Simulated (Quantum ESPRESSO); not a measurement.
# Molecular dynamics of TiAl (part 3 of 4)

The same run, continued: TiAl (2 atoms in the cell); Kohn-Sham DFT of a periodic cell, OLYP with D3, PseudoDojo 0.4.1 SR LDA stringent, no spin polarisation (Quantum ESPRESSO 7.5); cutoff 1142.88 eV, 6×6×5 k-mesh, fermi-dirac of 0.1 eV. The structure derives from an entry of the Crystallography Open Database. Some settings of this run were made unusual or wrong on purpose.

Geometry of the input (Å; fractional positions):
```
2.9012  0.0237  -0.0695
0.0237  2.8011  -0.0384
-0.0994  -0.0549  4.1304
Ti 0.0197  0.9926  0.0061
Al 0.4803  0.5074  0.4939
```

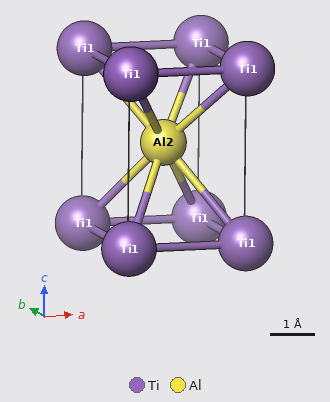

The geometry at step 10 of the log (ball-and-stick view of the cell of the calculation, seen slightly off an axis; atoms are numbered from 1 in the order of the input).

**The program's output, continued**
```
   -63.5111 -38.9595 -38.9344 -38.9157  -2.2702  -1.5655  -1.3232  -1.1909
    -1.1630

          k = 0.1601-0.0052-0.2773 (  2935 PWs)   bands (ev):

   -63.5111 -38.9595 -38.9344 -38.9157  -2.2703  -1.5655  -1.3248  -1.1908
    -1.1630

          k = 0.1635-0.0033-0.1366 (  2954 PWs)   bands (ev):

   -63.5111 -38.9595 -38.9340 -38.9157  -2.2718  -1.5777  -1.3178  -1.1892
    -1.1619

          k = 0.1655 0.1714 0.0063 (  2934 PWs)   bands (ev):

   -63.5044 -38.9648 -38.9552 -38.9289  -2.0269  -1.5364  -1.3144  -1.2907
    -1.2755

          k = 0.1688 0.1733 0.1469 (  2927 PWs)   bands (ev):

   -63.5044 -38.9648 -38.9552 -38.9292  -2.0260  -1.5282  -1.3193  -1.2927
    -1.2755

          k = 0.1722 0.1752 0.2875 (  2928 PWs)   bands (ev):

   -63.5043 -38.9648 -38.9552 -38.9297  -2.0247  -1.5156  -1.3256  -1.2977
    -1.2773

          k = 0.1588 0.1676-0.2750 (  2942 PWs)   bands (ev):

   -63.5043 -38.9648 -38.9552 -38.9297  -2.0248  -1.5161  -1.3245  -1.2987
    -1.2785

          k = 0.1621 0.1695-0.1344 (  2941 PWs)   bands (ev):

   -63.5044 -38.9648 -38.9552 -38.9292  -2.0261  -1.5289  -1.3172  -1.2945
    -1.2778

          k = 0.1641 0.3441 0.0085 (  2943 PWs)   bands (ev):

   -63.4907 -39.0610 -38.9471 -38.9207  -1.6987  -1.5442  -1.4973  -1.2740
    -1.2533

          k = 0.1675 0.3460 0.1492 (  2939 PWs)   bands (ev):

   -63.4907 -39.0610 -38.9471 -38.9210  -1.6974  -1.5525  -1.4971  -1.2725
    -1.2478

          k = 0.1708 0.3479 0.2898 (  2933 PWs)   bands (ev):

   -63.4907 -39.0610 -38.9471 -38.9214  -1.6954  -1.5632  -1.4984  -1.2777
    -1.2335

          k = 0.1574 0.3403-0.2727 (  2932 PWs)   bands (ev):

   -63.4907 -39.0610 -38.9471 -38.9214  -1.6954  -1.5614  -1.4995  -1.2800
    -1.2324

          k = 0.1608 0.3422-0.1321 (  2946 PWs)   bands (ev):

   -63.4907 -39.0610 -38.9471 -38.9209  -1.6974  -1.5492  -1.4994  -1.2775
    -1.2450

          k = 0.1709-0.5195-0.0028 (  2946 PWs)   bands (ev):

   -63.4839 -39.1090 -38.9431 -38.9165  -1.6570  -1.6382  -1.5941  -1.2545
    -1.0247

          k = 0.1743-0.5176 0.1378 (  2938 PWs)   bands (ev):

   -63.4839 -39.1089 -38.9431 -38.9167  -1.6674  -1.6371  -1.5931  -1.2567
    -1.0147

          k = 0.1776-0.5157 0.2785 (  2944 PWs)   bands (ev):

   -63.4839 -39.1089 -38.9431 -38.9171  -1.6802  -1.6348  -1.5933  -1.2621
    -0.9992

          k = 0.1642-0.5233-0.2841 (  2952 PWs)   bands (ev):

   -63.4839 -39.1089 -38.9431 -38.9171  -1.6776  -1.6347  -1.5943  -1.2632
    -0.9996

          k = 0.1676-0.5214-0.1434 (  2944 PWs)   bands (ev):

   -63.4839 -39.1089 -38.9431 -38.9167  -1.6625  -1.6371  -1.5952  -1.2586
    -1.0154

          k = 0.1695-0.3468-0.0005 (  2949 PWs)   bands (ev):

   -63.4907 -39.0612 -38.9473 -38.9207  -1.7036  -1.5435  -1.4918  -1.2764
    -1.2510

          k = 0.1729-0.3449 0.1401 (  2941 PWs)   bands (ev):

   -63.4907 -39.0611 -38.9473 -38.9209  -1.7027  -1.5530  -1.4913  -1.2745
    -1.2454

          k = 0.1762-0.3430 0.2807 (  2931 PWs)   bands (ev):

   -63.4907 -39.0611 -38.9473 -38.9213  -1.7006  -1.5637  -1.4923  -1.2795
    -1.2313

          k = 0.1628-0.3506-0.2818 (  2926 PWs)   bands (ev):

   -63.4907 -39.0611 -38.9473 -38.9213  -1.7001  -1.5608  -1.4934  -1.2822
    -1.2304

          k = 0.1662-0.3487-0.1412 (  2937 PWs)   bands (ev):

   -63.4907 -39.0611 -38.9473 -38.9209  -1.7020  -1.5479  -1.4935  -1.2800
    -1.2429

          k = 0.1682-0.1741 0.0017 (  2953 PWs)   bands (ev):

   -63.5043 -38.9649 -38.9555 -38.9289  -2.0301  -1.5366  -1.3128  -1.3006
    -1.2618

          k = 0.1715-0.1722 0.1424 (  2944 PWs)   bands (ev):

   -63.5043 -38.9649 -38.9555 -38.9292  -2.0291  -1.5289  -1.3188  -1.3013
    -1.2625

          k = 0.1749-0.1703 0.2830 (  2934 PWs)   bands (ev):

   -63.5043 -38.9649 -38.9555 -38.9296  -2.0279  -1.5162  -1.3273  -1.3045
    -1.2637

          k = 0.1615-0.1779-0.2795 (  2939 PWs)   bands (ev):

   -63.5043 -38.9649 -38.9554 -38.9296  -2.0280  -1.5161  -1.3270  -1.3051
    -1.2638

          k = 0.1648-0.1760-0.1389 (  2951 PWs)   bands (ev):

   -63.5043 -38.9649 -38.9555 -38.9292  -2.0294  -1.5287  -1.3180  -1.3027
    -1.2628

          k = 0.3337-0.0027 0.0080 (  2949 PWs)   bands (ev):

   -63.5028 -39.0231 -38.9287 -38.9109  -2.1509  -1.4945  -1.3052  -1.2676
    -1.1592

          k = 0.3370-0.0008 0.1486 (  2947 PWs)   bands (ev):

   -63.5027 -39.0230 -38.9290 -38.9109  -2.1497  -1.5027  -1.3051  -1.2581
    -1.1610

          k = 0.3404 0.0011 0.2893 (  2940 PWs)   bands (ev):

   -63.5027 -39.0230 -38.9294 -38.9109  -2.1482  -1.5182  -1.3050  -1.2424
    -1.1638

          k = 0.3270-0.0065-0.2733 (  2955 PWs)   bands (ev):

   -63.5027 -39.0230 -38.9294 -38.9109  -2.1484  -1.5198  -1.3050  -1.2422
    -1.1638

          k = 0.3303-0.0046-0.1326 (  2954 PWs)   bands (ev):

   -63.5027 -39.0230 -38.9290 -38.9109  -2.1500  -1.5051  -1.3051  -1.2578
    -1.1610

          k = 0.3323 0.1700 0.0103 (  2942 PWs)   bands (ev):

   -63.4960 -39.0186 -38.9596 -38.9240  -1.8623  -1.4816  -1.4440  -1.2768
    -1.2492

          k = 0.3356 0.1719 0.1509 (  2940 PWs)   bands (ev):

   -63.4960 -39.0185 -38.9596 -38.9243  -1.8608  -1.4896  -1.4434  -1.2791
    -1.2404

          k = 0.3390 0.1738 0.2915 (  2945 PWs)   bands (ev):

   -63.4960 -39.0185 -38.9595 -38.9247  -1.8587  -1.5013  -1.4441  -1.2847
    -1.2255

          k = 0.3256 0.1662-0.2710 (  2953 PWs)   bands (ev):

   -63.4960 -39.0185 -38.9595 -38.9247  -1.8589  -1.5006  -1.4451  -1.2857
    -1.2251

          k = 0.3289 0.1681-0.1304 (  2948 PWs)   bands (ev):

   -63.4960 -39.0185 -38.9595 -38.9243  -1.8611  -1.4880  -1.4455  -1.2810
    -1.2395

          k = 0.3309 0.3427 0.0125 (  2933 PWs)   bands (ev):

   -63.4825 -39.0553 -39.0095 -38.9159  -1.7154  -1.5046  -1.4346  -1.2758
    -1.2168

          k = 0.3343 0.3446 0.1532 (  2935 PWs)   bands (ev):

   -63.4825 -39.0553 -39.0095 -38.9161  -1.7146  -1.5111  -1.4396  -1.2752
    -1.2066

          k = 0.3376 0.3465 0.2938 (  2937 PWs)   bands (ev):

   -63.4824 -39.0552 -39.0095 -38.9165  -1.7117  -1.5216  -1.4492  -1.2743
    -1.1903

          k = 0.3242 0.3389-0.2687 (  2947 PWs)   bands (ev):

   -63.4824 -39.0552 -39.0095 -38.9165  -1.7107  -1.5217  -1.4502  -1.2742
    -1.1905

          k = 0.3276 0.3408-0.1281 (  2947 PWs)   bands (ev):

   -63.4825 -39.0553 -39.0095 -38.9161  -1.7130  -1.5111  -1.4412  -1.2751
    -1.2069

          k = 0.3377-0.5209 0.0012 (  2943 PWs)   bands (ev):

   -63.4757 -39.1028 -39.0052 -38.9117  -1.8376  -1.6130  -1.4177  -1.2108
    -0.9672

          k = 0.3411-0.5190 0.1418 (  2943 PWs)   bands (ev):

   -63.4757 -39.1028 -39.0052 -38.9119  -1.8363  -1.6208  -1.4221  -1.2046
    -0.9622

          k = 0.3444-0.5171 0.2825 (  2947 PWs)   bands (ev):

   -63.4756 -39.1027 -39.0051 -38.9123  -1.8328  -1.6325  -1.4307  -1.1947
    -0.9545

          k = 0.3310-0.5247-0.2801 (  2946 PWs)   bands (ev):

   -63.4756 -39.1027 -39.0051 -38.9123  -1.8319  -1.6320  -1.4315  -1.1944
    -0.9550

          k = 0.3344-0.5228-0.1394 (  2951 PWs)   bands (ev):

   -63.4757 -39.1028 -39.0052 -38.9119  -1.8349  -1.6199  -1.4235  -1.2042
    -0.9631

          k = 0.3364-0.3482 0.0035 (  2958 PWs)   bands (ev):

   -63.4824 -39.0553 -39.0097 -38.9158  -1.7106  -1.5059  -1.4361  -1.2797
    -1.2143

          k = 0.3397-0.3463 0.1441 (  2954 PWs)   bands (ev):

   -63.4824 -39.0553 -39.0097 -38.9161  -1.7092  -1.5133  -1.4408  -1.2790
    -1.2043

          k = 0.3431-0.3444 0.2847 (  2944 PWs)   bands (ev):

   -63.4824 -39.0553 -39.0097 -38.9165  -1.7064  -1.5237  -1.4506  -1.2782
    -1.1878

          k = 0.3297-0.3520-0.2778 (  2931 PWs)   bands (ev):

   -63.4824 -39.0553 -39.0097 -38.9165  -1.7060  -1.5226  -1.4521  -1.2782
    -1.1877

          k = 0.3330-0.3501-0.1372 (  2943 PWs)   bands (ev):

   -63.4824 -39.0553 -39.0097 -38.9161  -1.7087  -1.5116  -1.4432  -1.2791
    -1.2041

          k = 0.3350-0.1754 0.0057 (  2950 PWs)   bands (ev):

   -63.4960 -39.0187 -38.9597 -38.9240  -1.8656  -1.4813  -1.4397  -1.2791
    -1.2465

          k = 0.3384-0.1735 0.1464 (  2953 PWs)   bands (ev):

   -63.4960 -39.0187 -38.9597 -38.9243  -1.8640  -1.4865  -1.4409  -1.2836
    -1.2371

          k = 0.3417-0.1716 0.2870 (  2950 PWs)   bands (ev):

   -63.4960 -39.0186 -38.9597 -38.9247  -1.8620  -1.4999  -1.4405  -1.2876
    -1.2231

          k = 0.3283-0.1792-0.2755 (  2943 PWs)   bands (ev):

   -63.4960 -39.0186 -38.9597 -38.9247  -1.8624  -1.5025  -1.4396  -1.2859
    -1.2234

          k = 0.3317-0.1773-0.1349 (  2958 PWs)   bands (ev):

   -63.4960 -39.0187 -38.9597 -38.9243  -1.8647  -1.4910  -1.4392  -1.2804
    -1.2383

          k =-0.5005 0.0041-0.0120 (  2946 PWs)   bands (ev):

   -63.4985 -39.0549 -38.9261 -38.9085  -2.1087  -1.5822  -1.3690  -1.1531
    -1.0905

          k =-0.4971 0.0060 0.1286 (  2955 PWs)   bands (ev):

   -63.4985 -39.0548 -38.9263 -38.9085  -2.1077  -1.5935  -1.3690  -1.1549
    -1.0797

          k =-0.4938 0.0079 0.2693 (  2954 PWs)   bands (ev):

   -63.4985 -39.0548 -38.9267 -38.9085  -2.1060  -1.6116  -1.3688  -1.1578
    -1.0620

          k =-0.5018 0.1768-0.0097 (  2954 PWs)   bands (ev):

   -63.4918 -39.0502 -38.9571 -38.9214  -1.8171  -1.5658  -1.5163  -1.2673
    -1.0762

          k =-0.4985 0.1787 0.1309 (  2951 PWs)   bands (ev):

   -63.4918 -39.0502 -38.9571 -38.9216  -1.8157  -1.5766  -1.5153  -1.2699
    -1.0661

          k =-0.4951 0.1806 0.2715 (  2947 PWs)   bands (ev):

   -63.4918 -39.0502 -38.9570 -38.9221  -1.8132  -1.5906  -1.5155  -1.2751
    -1.0501

          k =-0.5085 0.1730-0.2910 (  2952 PWs)   bands (ev):

   -63.4918 -39.0502 -38.9570 -38.9221  -1.8130  -1.5888  -1.5165  -1.2758
    -1.0503

          k =-0.5052 0.1749-0.1504 (  2954 PWs)   bands (ev):

   -63.4918 -39.0502 -38.9571 -38.9216  -1.8154  -1.5731  -1.5174  -1.2710
    -1.0665

          k =-0.5032 0.3495-0.0075 (  2946 PWs)   bands (ev):

   -63.4783 -39.0526 -39.0407 -38.9132  -1.8102  -1.5181  -1.4895  -1.2351
    -1.0234

          k =-0.4998 0.3514 0.1332 (  2950 PWs)   bands (ev):

   -63.4783 -39.0526 -39.0406 -38.9135  -1.8085  -1.5258  -1.4943  -1.2294
    -1.0180

          k =-0.4965 0.3533 0.2738 (  2937 PWs)   bands (ev):

   -63.4783 -39.0526 -39.0406 -38.9139  -1.8050  -1.5375  -1.5029  -1.2205
    -1.0094

          k =-0.5099 0.3457-0.2887 (  2953 PWs)   bands (ev):

   -63.4783 -39.0526 -39.0406 -38.9139  -1.8046  -1.5371  -1.5035  -1.2203
    -1.0098

          k =-0.5065 0.3476-0.1481 (  2953 PWs)   bands (ev):

   -63.4783 -39.0526 -39.0406 -38.9135  -1.8078  -1.5251  -1.4952  -1.2291
    -1.0186

          k =-0.4964-0.5141-0.0188 (  2944 PWs)   bands (ev):

   -63.4715 -39.0997 -39.0362 -38.9091  -1.9457  -1.5975  -1.4967  -1.0811
    -0.8503

          k =-0.4931-0.5122 0.1219 (  2954 PWs)   bands (ev):

   -63.4715 -39.0997 -39.0362 -38.9093  -1.9432  -1.6037  -1.5027  -1.0706
    -0.8501

          k =-0.4897-0.5103 0.2625 (  2944 PWs)   bands (ev):

   -63.4715 -39.0997 -39.0362 -38.9097  -1.9392  -1.6136  -1.5123  -1.0534
    -0.8498

     the Fermi energy is   -38.7999 ev

!    total energy              =    -126.10953875 Ry
     estimated scf accuracy    <          7.1E-09 Ry
     smearing contrib. (-TS)   =      -0.01906689 Ry
     internal energy E=F+TS    =    -126.09047186 Ry

     convergence has been achieved in   5 iterations

     Forces acting on atoms (cartesian axes, Ry/au):

     atom    1 type  1   force =     0.04465829   -0.00776211   -0.12454698
     atom    2 type  2   force =    -0.04465829    0.00776211    0.12454698

     Total force =     0.187438     Total SCF correction =     0.000312

     Entering Dynamics:    iteration =    20
                           time      =   0.0387 pico-seconds

ATOMIC_POSITIONS (crystal)
Ti              -0.0079255378        1.0011755559        0.0070961172
Al               0.5293214097        0.4921633494        0.4921042191

     kinetic energy (Ekin) =           0.00554697 Ry
     temperature           =         583.86511748 K
     Ekin + Etot (const)   =        -126.10399178 Ry

     Linear momentum :    0.0000000000   -0.0000000000    0.0000000000

     The maximum number of steps has been reached.

     End of molecular dynamics calculation

     diffusion coefficients :
     atom     1   D =       0.00000301 cm^2/s
     atom     2   D =       0.00000948 cm^2/s

     < D > =       0.00000625 cm^2/s

=------------------------------------------------------------------------------=
   JOB DONE.
=------------------------------------------------------------------------------=
```

**Trajectory as extended XYZ (Å, eV, eV/Å), 20 frames, from step=0 to step=19**
```
2
Lattice="2.9012 0.0237 -0.0695 0.0237 2.8011 -0.0384 -0.0994 -0.0549 4.1304" Properties=species:S:1:pos:R:3:forces:R:3 step=0 time_fs=0.0 energy=-1715.80996 temperature=600.0
Ti    0.0801    2.7804   -0.0145   -1.5614   0.3866  -2.8954
Al    1.3564    1.4056    1.9873    1.5614  -0.3866   2.8954
2
Lattice="2.9012 0.0237 -0.0695 0.0237 2.8011 -0.0384 -0.0994 -0.0549 4.1304" Properties=species:S:1:pos:R:3:forces:R:3 step=1 time_fs=1.9 energy=-1715.79449 temperature=482.2
Ti    0.0797    2.7745   -0.0133   -1.5635   0.5617  -3.0414
Al    1.3571    1.4162    1.9853    1.5635  -0.5617   3.0414
2
Lattice="2.9012 0.0237 -0.0695 0.0237 2.8011 -0.0384 -0.0994 -0.0549 4.1304" Properties=species:S:1:pos:R:3:forces:R:3 step=2 time_fs=3.9 energy=-1715.80077 temperature=527.9
Ti    0.0782    2.7690   -0.0145   -1.5037   0.7229  -2.8187
Al    1.3599    1.4260    1.9873    1.5037  -0.7229   2.8187
2
Lattice="2.9012 0.0237 -0.0695 0.0237 2.8011 -0.0384 -0.0994 -0.0549 4.1304" Properties=species:S:1:pos:R:3:forces:R:3 step=3 time_fs=5.8 energy=-1715.82384 temperature=700.0
Ti    0.0755    2.7640   -0.0177   -1.3848   0.8777  -2.2763
Al    1.3647    1.4348    1.9931    1.3848  -0.8777   2.2763
2
Lattice="2.9012 0.0237 -0.0695 0.0237 2.8011 -0.0384 -0.0994 -0.0549 4.1304" Properties=species:S:1:pos:R:3:forces:R:3 step=4 time_fs=7.7 energy=-1715.85216 temperature=912.3
Ti    0.0717    2.7597   -0.0227   -1.2139   1.0214  -1.4856
Al    1.3714    1.4425    2.0020    1.2139  -1.0214   1.4856
2
Lattice="2.9012 0.0237 -0.0695 0.0237 2.8011 -0.0384 -0.0994 -0.0549 4.1304" Properties=species:S:1:pos:R:3:forces:R:3 step=5 time_fs=9.7 energy=-1715.87274 temperature=1067.5
Ti    0.0670    2.7561   -0.0289   -0.9994   1.1444  -0.5092
Al    1.3796    1.4488    2.0129    0.9994  -1.1444   0.5092
2
Lattice="2.9012 0.0237 -0.0695 0.0237 2.8011 -0.0384 -0.0994 -0.0549 4.1304" Properties=species:S:1:pos:R:3:forces:R:3 step=6 time_fs=11.6 energy=-1715.87681 temperature=1098.9
Ti    0.0616    2.7534   -0.0354   -0.7606   1.2450   0.5374
Al    1.3893    1.4535    2.0244    0.7606  -1.2450  -0.5374
2
Lattice="2.9012 0.0237 -0.0695 0.0237 2.8011 -0.0384 -0.0994 -0.0549 4.1304" Properties=species:S:1:pos:R:3:forces:R:3 step=7 time_fs=13.5 energy=-1715.86371 temperature=1001.4
Ti    0.0556    2.7517   -0.0415   -0.4992   1.3179   1.5160
Al    1.3999    1.4566    2.0352    0.4992  -1.3179  -1.5160
2
Lattice="2.9012 0.0237 -0.0695 0.0237 2.8011 -0.0384 -0.0994 -0.0549 4.1304" Properties=species:S:1:pos:R:3:forces:R:3 step=8 time_fs=15.5 energy=-1715.84102 temperature=832.0
Ti    0.0492    2.7509   -0.0464   -0.2333   1.3589   2.3218
Al    1.4112    1.4580    2.0440    0.2333  -1.3589  -2.3218
2
Lattice="2.9012 0.0237 -0.0695 0.0237 2.8011 -0.0384 -0.0994 -0.0549 4.1304" Properties=species:S:1:pos:R:3:forces:R:3 step=9 time_fs=17.4 energy=-1715.82094 temperature=682.1
Ti    0.0427    2.7512   -0.0496    0.0273   1.3667   2.8550
Al    1.4229    1.4575    2.0497   -0.0273  -1.3667  -2.8550
2
Lattice="2.9012 0.0237 -0.0695 0.0237 2.8011 -0.0384 -0.0994 -0.0549 4.1304" Properties=species:S:1:pos:R:3:forces:R:3 step=10 time_fs=19.4 energy=-1715.81459 temperature=635.4
Ti    0.0361    2.7525   -0.0507    0.2642   1.3288   3.0698
Al    1.4345    1.4552    2.0516   -0.2642  -1.3288  -3.0698
2
Lattice="2.9012 0.0237 -0.0695 0.0237 2.8011 -0.0384 -0.0994 -0.0549 4.1304" Properties=species:S:1:pos:R:3:forces:R:3 step=11 time_fs=21.3 energy=-1715.82695 temperature=728.9
Ti    0.0298    2.7548   -0.0494    0.4756   1.2540   2.9253
Al    1.4457    1.4511    2.0493   -0.4756  -1.2540  -2.9253
2
Lattice="2.9012 0.0237 -0.0695 0.0237 2.8011 -0.0384 -0.0994 -0.0549 4.1304" Properties=species:S:1:pos:R:3:forces:R:3 step=12 time_fs=23.2 energy=-1715.85434 temperature=935.3
Ti    0.0238    2.7581   -0.0459    0.6497   1.1358   2.4474
Al    1.4563    1.4453    2.0431   -0.6497  -1.1358  -2.4474
2
Lattice="2.9012 0.0237 -0.0695 0.0237 2.8011 -0.0384 -0.0994 -0.0549 4.1304" Properties=species:S:1:pos:R:3:forces:R:3 step=13 time_fs=25.2 energy=-1715.88596 temperature=1173.4
Ti    0.0183    2.7622   -0.0406    0.7907   0.9900   1.6782
Al    1.4660    1.4380    2.0337   -0.7907  -0.9900  -1.6782
2
Lattice="2.9012 0.0237 -0.0695 0.0237 2.8011 -0.0384 -0.0994 -0.0549 4.1304" Properties=species:S:1:pos:R:3:forces:R:3 step=14 time_fs=27.1 energy=-1715.90848 temperature=1343.0
Ti    0.0134    2.7671   -0.0340    0.8991   0.8148   0.7124
Al    1.4747    1.4294    2.0220   -0.8991  -0.8148  -0.7124
2
Lattice="2.9012 0.0237 -0.0695 0.0237 2.8011 -0.0384 -0.0994 -0.0549 4.1304" Properties=species:S:1:pos:R:3:forces:R:3 step=15 time_fs=29.0 energy=-1715.91197 temperature=1369.6
Ti    0.0092    2.7725   -0.0269    0.9808   0.6192  -0.3419
Al    1.4822    1.4197    2.0094   -0.9808  -0.6192   0.3419
2
Lattice="2.9012 0.0237 -0.0695 0.0237 2.8011 -0.0384 -0.0994 -0.0549 4.1304" Properties=species:S:1:pos:R:3:forces:R:3 step=16 time_fs=31.0 energy=-1715.89433 temperature=1237.1
Ti    0.0058    2.7785   -0.0200    1.0432   0.4178  -1.3778
Al    1.4883    1.4091    1.9972   -1.0432  -0.4178   1.3778
2
Lattice="2.9012 0.0237 -0.0695 0.0237 2.8011 -0.0384 -0.0994 -0.0549 4.1304" Properties=species:S:1:pos:R:3:forces:R:3 step=17 time_fs=32.9 energy=-1715.86242 temperature=996.7
Ti    0.0031    2.7847   -0.0142    1.0888   0.2071  -2.2572
Al    1.4931    1.3980    1.9868   -1.0888  -0.2071   2.2572
2
Lattice="2.9012 0.0237 -0.0695 0.0237 2.8011 -0.0384 -0.0994 -0.0549 4.1304" Properties=species:S:1:pos:R:3:forces:R:3 step=18 time_fs=34.8 energy=-1715.82908 temperature=745.4
Ti    0.0012    2.7912   -0.0101    1.1213  -0.0006  -2.8916
Al    1.4964    1.3866    1.9795   -1.1213   0.0006   2.8916
2
Lattice="2.9012 0.0237 -0.0695 0.0237 2.8011 -0.0384 -0.0994 -0.0549 4.1304" Properties=species:S:1:pos:R:3:forces:R:3 step=19 time_fs=36.8 energy=-1715.80768 temperature=583.9
Ti    0.0002    2.7976   -0.0081    1.1482  -0.1996  -3.2022
Al    1.4982    1.3752    1.9761   -1.1482   0.1996   3.2022
```

Run time: the OLYP+D3 dynamics run behind this (2 atoms in its input) took 3.2 min (wall time) on one thread of Intel Xeon 6975P-C (Granite Rapids). The command was `OMP_NUM_THREADS=1 pw.x -in pw.in > pw.out`. The host was shared, so the time is rough.
